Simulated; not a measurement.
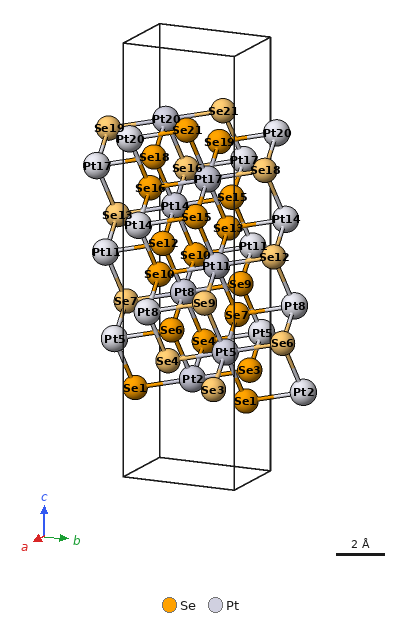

The starting structure (ball-and-stick view of the cell of the calculation, with the vacuum cut short, seen slightly off an axis; neighbours outside the cell are drawn fainter; atoms are numbered from 1 in the order of the input). An atom can appear more than once, as a periodic image. Near neighbours in the periodic cell (some may lie outside the picture): Se has 2 Pt at 2.49 Å; Pt has 4 Se at 2.49 Å; Se has 3 Pt at 2.49 Å; Pt has 6 Se at 2.49 Å.

# Run report: PtSe₂, geometry relaxation (part 1 of 3)

- system: PtSe₂ (slab, 21 atoms in the cell)
- method: DFT PBE, scalar-relativistic, plane waves, PAW, no spin polarisation

The structure derives from an entry of the Crystallography Open Database. The input holds or restrains some coordinates. It belongs to a series of runs on one base structure; here: clean surface, atoms relaxed. Figures and captions count atoms from 1; the log counts them from 0 in places.

### The input
```yaml
crystal:
  lattice:
    - [6.28426802, 0.0, 0.0]
    - [2.97405421, 5.53597562, 0.0]
    - [0.0, 0.0, 31.3589120921]
  atoms:
    - { symbol: Se, position: [0.66364092, 0.99697426, 0.3188886136] }
    - { symbol: Pt, position: [0.44041012, 0.44041012, 0.3328202565] }
    - { symbol: Se, position: [0.21717932, 0.88384598, 0.3467518995] }
    - { symbol: Se, position: [0.10405105, 0.43738438, 0.3746151947] }
    - { symbol: Pt, position: [0.88082024, 0.88082024, 0.3885468377] }
    - { symbol: Se, position: [0.65758944, 0.32425611, 0.4024784806] }
    - { symbol: Se, position: [0.54446117, 0.8777945, 0.4303417759] }
    - { symbol: Pt, position: [0.32123036, 0.32123036, 0.4442734188] }
    - { symbol: Se, position: [0.09799956, 0.76466623, 0.4582050618] }
    - { symbol: Se, position: [0.98487129, 0.31820462, 0.4860683571] }
    - { symbol: Pt, position: [0.76164048, 0.76164048, 0.5] }
    - { symbol: Se, position: [0.53840968, 0.20507635, 0.5139316429] }
    - { symbol: Se, position: [0.42528141, 0.75861474, 0.5417949382] }
    - { symbol: Pt, position: [0.20205061, 0.20205061, 0.5557265812] }
    - { symbol: Se, position: [0.9788198, 0.64548647, 0.5696582241] }
    - { symbol: Se, position: [0.86569153, 0.19902486, 0.5975215194] }
    - { symbol: Pt, position: [0.64246073, 0.64246073, 0.6114531623] }
    - { symbol: Se, position: [0.41922992, 0.08589659, 0.6253848053] }
    - { symbol: Se, position: [0.30610165, 0.63943498, 0.6532481005] }
    - { symbol: Pt, position: [0.08287085, 0.08287085, 0.6671797435] }
    - { symbol: Se, position: [0.85964004, 0.52630671, 0.6811113864] }
basis:
  ecutwfc: 420.0
  fft_grid_basis: typed
kpoints:
  mp_grid: { grid: [5, 5, 1] }
hamiltonian:
  xc: pbe
  pseudopotentials: { kind: paw }
scf:
  occupations: { method: gaussian, width: 0.05 }
output:
  forces: true
  eigenvalues: true
efield:
  axis: 3
  dipole_correction: true
  ramp_width: 0.04
relax:
  adjacent_minimum: "off"
  f_tol: 0.04
  max_steps: 40
  constraints: [{ sites: [0, 1, 2, 3, 4, 5, 6, 7, 8, 9] }]
```

Machine: 4 threads of Arm Neoverse V1, 24 GiB of memory available, shared host.

Launch command:
```bash
dft run input.yaml --threads 4 --pin off --max-ram 8847MiB --backend cpu --events-out ev --progress --plain --runs-dir out
```

### Log
```
Engine: dft, aarch64-unknown-linux-gnu
Pseudopotentials: kind: paw
Pseudopotential: Se, paw, valence charge 16, recommended cutoff 420 eV (normal), Se.paw
Pseudopotential: Pt, paw, valence charge 18, recommended cutoff 420 eV (normal), Pt.paw
Functional definition: PBE
  parameter kappa = 0.804
  parameter beta = 0.06672455060314922
  exchange = pbe_x(kappa = kappa, mu = beta*pi^2/3)
  correlation = pbe_c(beta = beta)
Crystal: 21 atoms, lattice volume = 1090.963 Å³
Basis set: ecut = 420 eV, 21409 PW (Γ), exchange–correlation on 90×90×432 points (8 copies of the dense FFT grid, shifted against one another)
Bands: 210, of which v1, the nominal top of the filled ones, is band 175 counted from 1 (174 counted from 0)
Symmetry: 1 space group operations
k-points: 13 of 25 (time reversal used)
Non-local potential: Se, projectors of the file, l = 0: 2, l = 1: 2, l = 2: 3, l = 3: 1
Non-local potential: Pt, projectors of the file, l = 0: 3, l = 1: 2, l = 2: 2, l = 3: 1
PAW form: soft (Blöchl's): semilocal exchange-correlation on the pseudo side does not see the compensation charge
PAW one-centre angular grid: Se, 590 points (default); XC on 64 Gauss nodes
PAW one-centre angular grid: Pt, 590 points (default); XC on 64 Gauss nodes
Initial density: superposition of atomic densities (neutral atoms: chi_scale 0, normalization atom), corrected by the library's trained network
Initial wavefunctions: pseudopotential atomic-orbital guess
Functional: x = pbe(κ = 0.804, μ = 0.2195149727645171), c = pbe(β = 0.06672455060314922)
SCF iter   1: F=—  HF=-164231.746359 eV  |F-HF|=—  |Δ(HF+E_count)|=         —  Δρ=2.80e-3  dr2=1.96e-1  ethr=1.77e-3  p=0.000 e·Å  D=6.67e-10 V/Å  ΔV_dip=-0.00 eV  dr2_dipole=1.09e-7  V_vac-E_F(+/−)=5.12/5.12 eV  ⟨swp⟩=7.2  Hψ=10505  notcnv=0  defer=162
efield: sawtooth ramp at fractional position 0.9800 (placed from the atoms, in the widest stretch of the axis that holds none; the zero of the levels goes with the place), width 0.0400; the density the first Hamiltonian is built on has a dipole p = 0.000 e·Å; the dipole correction subtracts the counter field D = 6.67e-10 V/Å, which shifts the + side's vacuum level by -0.00 eV against the − side's; the planar-averaged density in the ramp window peaks in size at 4.8e-6 e/Å³
preconditioner: auto → LDOS  [metal: Δε(μ)=0.037 eV  Ē_g=9.361 eV  σ=0.050 eV  W_gap=0.37  n_scr=202 (ndim 8)  ℏωp=14.0 eV  f_vac=0.576  D(μ)=9.30/eV (n_scr^D=42)  β→1.0]
SCF iter   2: F=—  HF=-164231.736694 eV  |F-HF|=—  |Δ(HF+E_count)|=   9.66e-3  Δρ=1.38e-3  dr2=3.88e-2  ethr=5.61e-5  p=0.000 e·Å  D=4.92e-6 V/Å  ΔV_dip=-0.00 eV  dr2_dipole=5.69e-7  V_vac-E_F(+/−)=5.21/5.21 eV  ⟨swp⟩=2.0  Hψ=4212  notcnv=0  defer=360
SCF iter   3: F=—  HF=-164231.731118 eV  |F-HF|=—  |Δ(HF+E_count)|=   5.58e-3  Δρ=4.64e-4  dr2=7.39e-3  ethr=1.11e-5  p=0.000 e·Å  D=2.14e-6 V/Å  ΔV_dip=-0.00 eV  dr2_dipole=1.51e-8  V_vac-E_F(+/−)=5.19/5.19 eV  ⟨swp⟩=2.0  Hψ=3447  notcnv=0  defer=360
SCF iter   4: F=—  HF=-164231.730506 eV  |F-HF|=—  |Δ(HF+E_count)|=   6.13e-4  Δρ=1.75e-4  dr2=8.35e-4  ethr=2.11e-6  p=0.000 e·Å  D=5.03e-7 V/Å  ΔV_dip=-0.00 eV  dr2_dipole=6.28e-9  V_vac-E_F(+/−)=5.20/5.20 eV  ⟨swp⟩=2.0  Hψ=3356  notcnv=0  defer=360
SCF iter   5: F=—  HF=-164231.730560 eV  |F-HF|=—  |Δ(HF+E_count)|=   5.46e-5  Δρ=7.80e-5  dr2=1.48e-4  ethr=2.39e-7  p=0.000 e·Å  D=2.25e-7 V/Å  ΔV_dip=-0.00 eV  dr2_dipole=5.70e-10  V_vac-E_F(+/−)=5.20/5.20 eV  ⟨swp⟩=2.0  Hψ=3453  notcnv=0  defer=360
SCF iter   6: F=-164231.730624 eV  HF=-164231.730605 eV  |F-HF|=1.87e-5  |Δ(HF+E_count)|=   4.49e-5  Δρ=2.70e-5  dr2=1.21e-5  ethr=1.14e-8  p=-0.000 e·Å  D=-4.42e-8 V/Å  ΔV_dip=0.00 eV  dr2_dipole=9.16e-12  V_vac-E_F(+/−)=5.20/5.20 eV  ⟨swp⟩=15.2  Hψ=14857  notcnv=0
SCF 1 converged in 6 iterations: F = -164231.730624 eV  dr2 = 1.21e-5
  greatest PAW one-centre occupation: 1.000 electrons in one spin orbital (limit 2), on the Pt atom at site 7 (counted from 0), in its partial waves of l = 0
relax step   1: F+E_penalty+E_count = -164231.73062372 eV  Δ(F+E_penalty+E_count) = +0.000e0 eV  max|allowed force component| = 9.682e-1 eV/Å  Δτ_max = 0.0000 Å  (6 SCF iters, dr2 threshold 4.00e-5 eV, accepted)
Initial density: handed on by an earlier stage of this run
Initial wavefunctions: those handed on with the density
iter 1 solved again at ethr=1.16e-4 eV; its pass at ethr=3.10e-3 eV (dr2=4.07e-1 eV) is discarded
SCF iter   1: F=—  HF=-164232.134406 eV  |F-HF|=—  |Δ(HF+E_count)|=         —  Δρ=8.31e-3  dr2=4.16e-1  ethr=1.16e-4  p=0.000 e·Å  D=8.20e-7 V/Å  ΔV_dip=-0.00 eV  dr2_dipole=5.52e-4  V_vac-E_F(+/−)=5.23/5.23 eV  ⟨swp⟩=1.2  Hψ=8532  notcnv=0  defer=284
efield: sawtooth ramp at fractional position 0.9800 (handed on by an earlier solve), width 0.0400; the density the first Hamiltonian is built on has a dipole p = 0.000 e·Å; the dipole correction subtracts the counter field D = 8.20e-7 V/Å, which shifts the + side's vacuum level by -0.00 eV against the − side's; the planar-averaged density in the ramp window peaks in size at 4.6e-6 e/Å³
preconditioner: auto → LDOS  [metal: Δε(μ)=0.026 eV  Ē_g=9.304 eV  σ=0.050 eV  W_gap=0.29  n_scr=202 (ndim 8)  ℏωp=14.0 eV  f_vac=0.575  D(μ)=8.33/eV (n_scr^D=24)  β→1.0]
SCF iter   2: F=—  HF=-164232.107161 eV  |F-HF|=—  |Δ(HF+E_count)|=   2.72e-2  Δρ=2.66e-3  dr2=1.20e-1  ethr=1.16e-4  p=-0.019 e·Å  D=-3.12e-3 V/Å  ΔV_dip=0.10 eV  dr2_dipole=7.19e-4  V_vac-E_F(+/−)=5.31/5.21 eV  ⟨swp⟩=2.4  Hψ=4682  notcnv=0  defer=284
SCF iter   3: F=—  HF=-164232.083180 eV  |F-HF|=—  |Δ(HF+E_count)|=   2.40e-2  Δρ=9.85e-4  dr2=2.39e-2  ethr=3.44e-5  p=-0.005 e·Å  D=-8.34e-4 V/Å  ΔV_dip=0.03 eV  dr2_dipole=3.22e-5  V_vac-E_F(+/−)=5.23/5.21 eV  ⟨swp⟩=2.0  Hψ=4677  notcnv=0  defer=284
SCF iter   4: F=—  HF=-164232.077686 eV  |F-HF|=—  |Δ(HF+E_count)|=   5.49e-3  Δρ=2.46e-4  dr2=9.74e-4  ethr=6.82e-6  p=-0.009 e·Å  D=-1.55e-3 V/Å  ΔV_dip=0.05 eV  dr2_dipole=3.82e-6  V_vac-E_F(+/−)=5.26/5.21 eV  ⟨swp⟩=2.0  Hψ=4675  notcnv=0  defer=350
SCF iter   5: F=—  HF=-164232.077468 eV  |F-HF|=—  |Δ(HF+E_count)|=   2.18e-4  Δρ=6.26e-5  dr2=9.28e-5  ethr=2.78e-7  p=-0.010 e·Å  D=-1.61e-3 V/Å  ΔV_dip=0.05 eV  dr2_dipole=1.23e-6  V_vac-E_F(+/−)=5.26/5.21 eV  ⟨swp⟩=3.0  Hψ=4704  notcnv=0  defer=350
SCF iter   6: F=-164232.077491 eV  HF=-164232.077490 eV  |F-HF|=1.03e-6  |Δ(HF+E_count)|=   2.21e-5  Δρ=2.39e-5  dr2=1.10e-5  ethr=1.67e-8  p=-0.010 e·Å  D=-1.66e-3 V/Å  ΔV_dip=0.05 eV  dr2_dipole=1.22e-7  V_vac-E_F(+/−)=5.26/5.21 eV  ⟨swp⟩=15.2  Hψ=12477  notcnv=0
SCF 2 converged in 6 iterations: F = -164232.077491 eV  dr2 = 1.10e-5
[... from here on the iterations of each SCF are left out, up to the last one ...]
relax step   2: F+E_penalty+E_count = -164232.07749147 eV  Δ(F+E_penalty+E_count) = -3.469e-1 eV  max|allowed force component| = 3.405e-1 eV/Å  Δτ_max = 0.1946 Å  (6 SCF iters, dr2 threshold 5.86e-5 eV, accepted)
efield: sawtooth ramp at fractional position 0.9800 (handed on by an earlier solve), width 0.0400; the density the first Hamiltonian is built on has a dipole p = -0.010 e·Å; the dipole correction subtracts the counter field D = -1.66e-3 V/Å, which shifts the + side's vacuum level by +0.05 eV against the − side's; the planar-averaged density in the ramp window peaks in size at 8.0e-6 e/Å³
preconditioner: auto → LDOS  [metal: Δε(μ)=0.030 eV  Ē_g=9.298 eV  σ=0.050 eV  W_gap=0.31  n_scr=202 (ndim 8)  ℏωp=14.0 eV  f_vac=0.572  D(μ)=9.95/eV (n_scr^D=50)  β→1.0]
SCF 3 converged in 6 iterations: F = -164232.138948 eV  dr2 = 6.99e-6
relax step   3: F+E_penalty+E_count = -164232.13894776 eV  Δ(F+E_penalty+E_count) = -6.146e-2 eV  max|allowed force component| = 1.269e-1 eV/Å  Δτ_max = 0.1689 Å  (6 SCF iters, dr2 threshold 7.25e-6 eV, accepted)
efield: sawtooth ramp at fractional position 0.9800 (handed on by an earlier solve), width 0.0400; the density the first Hamiltonian is built on has a dipole p = -0.006 e·Å; the dipole correction subtracts the counter field D = -9.44e-4 V/Å, which shifts the + side's vacuum level by +0.03 eV against the − side's; the planar-averaged density in the ramp window peaks in size at 9.5e-6 e/Å³
preconditioner: auto → LDOS  [metal: Δε(μ)=0.036 eV  Ē_g=9.307 eV  σ=0.050 eV  W_gap=0.37  n_scr=202 (ndim 8)  ℏωp=14.0 eV  f_vac=0.571  D(μ)=10.36/eV (n_scr^D=50)  β→1.0]
SCF 4 converged in 7 iterations: F = -164232.146418 eV  dr2 = 6.51e-7
relax step   4: F+E_penalty+E_count = -164232.14641786 eV  Δ(F+E_penalty+E_count) = -7.470e-3 eV  max|allowed force component| = 1.907e-1 eV/Å  Δτ_max = 0.2000 Å  (7 SCF iters, dr2 threshold 1.99e-6 eV, accepted)
efield: sawtooth ramp at fractional position 0.9800 (handed on by an earlier solve), width 0.0400; the density the first Hamiltonian is built on has a dipole p = -0.001 e·Å; the dipole correction subtracts the counter field D = -1.55e-4 V/Å, which shifts the + side's vacuum level by +0.00 eV against the − side's; the planar-averaged density in the ramp window peaks in size at 8.0e-6 e/Å³
preconditioner: auto → LDOS  [metal: Δε(μ)=0.020 eV  Ē_g=9.308 eV  σ=0.050 eV  W_gap=0.22  n_scr=202 (ndim 8)  ℏωp=14.0 eV  f_vac=0.572  D(μ)=10.33/eV (n_scr^D=50)  β→1.0]
SCF 5 converged in 6 iterations: F = -164232.154896 eV  dr2 = 1.20e-6
relax step   5: F+E_penalty+E_count = -164232.15489590 eV  Δ(F+E_penalty+E_count) = -8.478e-3 eV  max|allowed force component| = 4.538e-2 eV/Å  Δτ_max = 0.0749 Å  (6 SCF iters, dr2 threshold 5.05e-6 eV, accepted)
efield: sawtooth ramp at fractional position 0.9800 (handed on by an earlier solve), width 0.0400; the density the first Hamiltonian is built on has a dipole p = -0.003 e·Å; the dipole correction subtracts the counter field D = -5.70e-4 V/Å, which shifts the + side's vacuum level by +0.02 eV against the − side's; the planar-averaged density in the ramp window peaks in size at 8.5e-6 e/Å³
preconditioner: auto → LDOS  [metal: Δε(μ)=0.016 eV  Ē_g=9.302 eV  σ=0.050 eV  W_gap=0.18  n_scr=202 (ndim 8)  ℏωp=14.0 eV  f_vac=0.572  D(μ)=10.29/eV (n_scr^D=50)  β→1.0]
SCF 6 converged in 7 iterations: F = -164232.156401 eV  dr2 = 3.68e-8
relax step   6: F+E_penalty+E_count = -164232.15640119 eV  Δ(F+E_penalty+E_count) = -1.505e-3 eV  max|allowed force component| = 3.181e-2 eV/Å  Δτ_max = 0.0349 Å  (7 SCF iters, accepted)
SCF iter   1: F=—  HF=-164232.158463 eV  |F-HF|=—  |Δ(HF+E_count)|=         —  Δρ=1.70e-3  dr2=1.82e-2  ethr=3.20e-5  p=-0.003 e·Å  D=-5.46e-4 V/Å  ΔV_dip=0.02 eV  dr2_dipole=4.96e-3  V_vac-E_F(+/−)=5.23/5.21 eV  ⟨swp⟩=3.0  Hψ=4595  notcnv=0  defer=361
efield: sawtooth ramp at fractional position 0.9800 (handed on by an earlier solve), width 0.0400; the density the first Hamiltonian is built on has a dipole p = -0.003 e·Å; the dipole correction subtracts the counter field D = -5.46e-4 V/Å, which shifts the + side's vacuum level by +0.02 eV against the − side's; the planar-averaged density in the ramp window peaks in size at 9.4e-6 e/Å³
preconditioner: auto → LDOS  [metal: Δε(μ)=0.024 eV  Ē_g=9.309 eV  σ=0.050 eV  W_gap=0.26  n_scr=202 (ndim 8)  ℏωp=14.0 eV  f_vac=0.572  D(μ)=10.27/eV (n_scr^D=50)  β→1.0]
SCF iter   2: F=—  HF=-164232.158423 eV  |F-HF|=—  |Δ(HF+E_count)|=   3.94e-5  Δρ=3.62e-4  dr2=2.53e-3  ethr=5.21e-6  p=-0.003 e·Å  D=-5.56e-4 V/Å  ΔV_dip=0.02 eV  dr2_dipole=6.65e-6  V_vac-E_F(+/−)=5.23/5.21 eV  ⟨swp⟩=2.0  Hψ=5212  notcnv=0  defer=361
SCF iter   3: F=—  HF=-164232.158071 eV  |F-HF|=—  |Δ(HF+E_count)|=   3.53e-4  Δρ=2.22e-4  dr2=1.21e-3  ethr=7.23e-7  p=-0.002 e·Å  D=-2.87e-4 V/Å  ΔV_dip=0.01 eV  dr2_dipole=4.25e-5  V_vac-E_F(+/−)=5.22/5.21 eV  ⟨swp⟩=2.2  Hψ=4506  notcnv=0  defer=361
SCF iter   4: F=—  HF=-164232.157804 eV  |F-HF|=—  |Δ(HF+E_count)|=   2.67e-4  Δρ=9.03e-5  dr2=1.79e-4  ethr=3.44e-7  p=-0.002 e·Å  D=-3.16e-4 V/Å  ΔV_dip=0.01 eV  dr2_dipole=2.07e-5  V_vac-E_F(+/−)=5.22/5.21 eV  ⟨swp⟩=2.0  Hψ=4437  notcnv=0  defer=361
SCF iter   5: F=—  HF=-164232.157783 eV  |F-HF|=—  |Δ(HF+E_count)|=   2.06e-5  Δρ=2.61e-5  dr2=2.59e-5  ethr=5.13e-8  p=-0.002 e·Å  D=-3.35e-4 V/Å  ΔV_dip=0.01 eV  dr2_dipole=4.74e-6  V_vac-E_F(+/−)=5.22/5.21 eV  ⟨swp⟩=2.0  Hψ=4437  notcnv=0  defer=361
SCF iter   6: F=—  HF=-164232.157657 eV  |F-HF|=—  |Δ(HF+E_count)|=   1.26e-4  Δρ=9.03e-6  dr2=2.63e-6  ethr=7.41e-9  p=-0.002 e·Å  D=-3.33e-4 V/Å  ΔV_dip=0.01 eV  dr2_dipole=6.78e-7  V_vac-E_F(+/−)=5.22/5.21 eV  ⟨swp⟩=2.0  Hψ=4341  notcnv=0  defer=361
SCF iter   7: F=—  HF=-164232.157657 eV  |F-HF|=—  |Δ(HF+E_count)|=   3.84e-7  Δρ=3.28e-6  dr2=2.84e-7  ethr=7.51e-10  p=-0.002 e·Å  D=-3.32e-4 V/Å  ΔV_dip=0.01 eV  dr2_dipole=6.19e-8  V_vac-E_F(+/−)=5.22/5.21 eV  ⟨swp⟩=2.0  Hψ=4437  notcnv=0  defer=361
SCF iter   8: F=-164232.157657 eV  HF=-164232.157657 eV  |F-HF|=2.66e-8  |Δ(HF+E_count)|=   4.41e-8  Δρ=1.14e-6  dr2=3.70e-8  ethr=2.86e-11  p=-0.002 e·Å  D=-3.31e-4 V/Å  ΔV_dip=0.01 eV  dr2_dipole=5.08e-9  V_vac-E_F(+/−)=5.22/5.21 eV  ⟨swp⟩=14.1  Hψ=12175  notcnv=0
SCF 7 converged in 8 iterations: F = -164232.157657 eV  dr2 = 3.70e-8
relax step   7: F+E_penalty+E_count = -164232.15765727 eV  Δ(F+E_penalty+E_count) = -1.256e-3 eV  max|allowed force component| = 3.371e-2 eV/Å  Δτ_max = 0.0785 Å  (8 SCF iters, accepted)
```

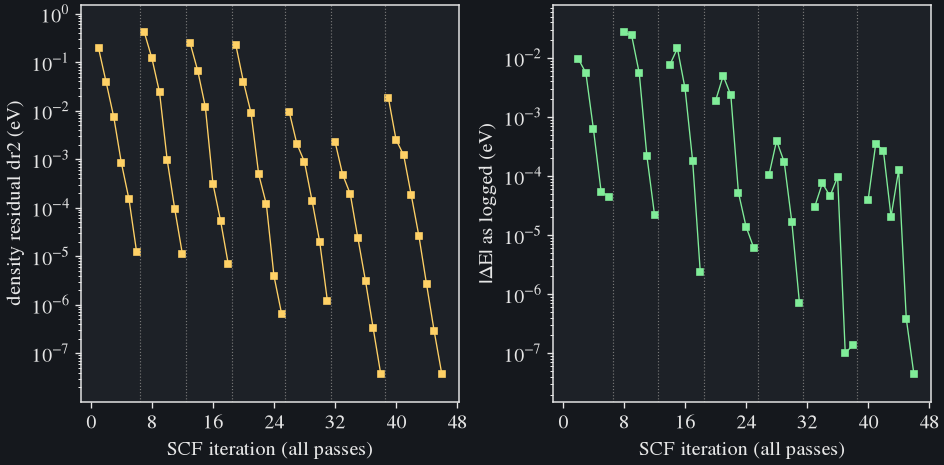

Convergence of the self-consistent field: density residual dr2 and size of the energy change against the SCF iteration. The dotted lines part the SCF passes of the relaxation: geometry steps, rejected trials and re-solves on a re-selected basis. The 7 passes take 6 to 8 iterations each, 46 in all.

The PBE relaxation behind this (21 atoms in its input) took 16 min of wall time on 4 threads of Arm Neoverse V1. The machine was shared with other jobs. The program was a development build.
